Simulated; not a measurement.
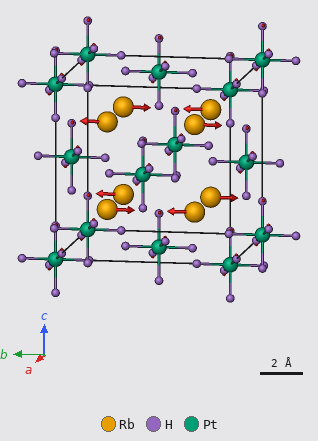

The lowest optical mode of solid Rb2H6Pt, space group Fm-3m (No. 225), at the zone centre. Displacements are drawn as red arrows; their common scale and sign are arbitrary. A ball-and-stick model of the conventional cell (4 times the calculation's cell), seen from a free direction. Lengths and directions refer to the drawn axes. Only the shorter bonds are drawn.

Theory: DFT PBE, scalar-relativistic, plane waves, PAW. Set-up: plane-wave cutoff 420 eV; k-point mesh 6 × 6 × 6; occupations gaussian; smearing width 0.05 eV; no spin polarisation.

Frequencies are those without the non-analytic (LO–TO) term.

### Is this crystal at a minimum with respect to the drawn distortion?

Yes: this softest mode has a real frequency, and so have all others here. That speaks for this wave vector alone: the rest of the zone isn't judged here. This is the T₂g mode (triply degenerate; one member of the set is drawn) at 2.15 THz, the lowest optical level, Raman-active by symmetry. The Pt atoms stay at rest; atoms of one kind move against one another, with no net shift of any sublattice.

The PBE phonon run behind this took 38 s on 2 threads of Arm Neoverse V1, with a peak memory of 0.59 GiB. Launch command: `dft run input.yaml --threads 2 --pin off --max-ram 5120MiB --backend cpu --events-out ev --progress --plain --runs-dir out`. The host was shared, so the time is rough. The program was a development build.
